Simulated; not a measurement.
System: SrLiH₃, space group Pm-3m (No. 221).

Starting cell:
```
CELL_PARAMETERS angstrom
4.63079 0.00000 0.00000
0.00000 4.63079 0.00000
0.00000 0.00000 4.63079
ATOMIC_POSITIONS crystal
Li 0.00000 0.00000 0.00000
Sr 0.50000 0.50000 0.50000
H 0.00000 0.50000 0.50000
H 0.50000 0.00000 0.50000
H 0.50000 0.50000 0.00000
```

Calculation: biaxial strain in the xy plane and strain along z of a crystal, fractional coordinates fixed, by plane-wave density functional theory with PAW datasets, free energies less that of the undisturbed cell. Level: PBE, no spin polarisation.

wave cutoff 420 eV; k mesh 6×6×6; occupations Gaussian; smearing width 0.05 eV; k shift (0, 0, 0) (mesh steps); start as given.

Predict the map of the energy change over strain zz and strain xx = yy. The grid: strain zz −0.05, −0.025, 0, 0.025, 0.05 ; strain xx = yy −0.05, −0.025, 0, 0.025, 0.05.

At the origin the energy is lower than all eight neighbouring grid points, so a minimum lies at or close to the given structure. The energy change is least, 0.00 meV/atom, at strain zz of 0 and strain xx = yy of 0, and largest, 37.78 meV/atom, at strain zz of −0.05 and strain xx = yy of −0.05. Near the origin the softest direction lies along strain zz, turned by about 11° so that strain xx = yy takes the opposite sign; the curvature across the valley is 2.4 times that along it.

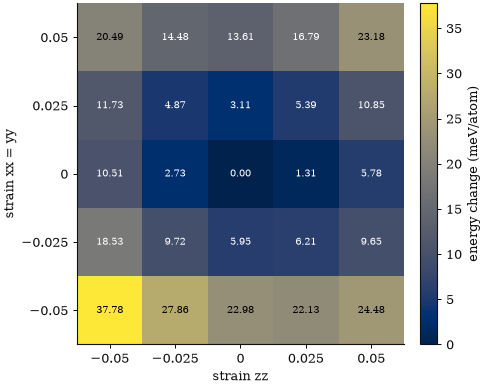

Limits of the calculation: reference crystal is not relaxed.

Timing: 25 of the runs behind this (PBE single point; inputs of 5 atoms) needed 1.5 to 3.7 s of wall time each (median 3 s), on one thread (processor not recorded). Launch command: `dft run input.yaml --threads 1 --pin off --max-ram 1228MiB --backend cpu --events-out ev --progress --plain --runs-dir out`. The program was a development build.
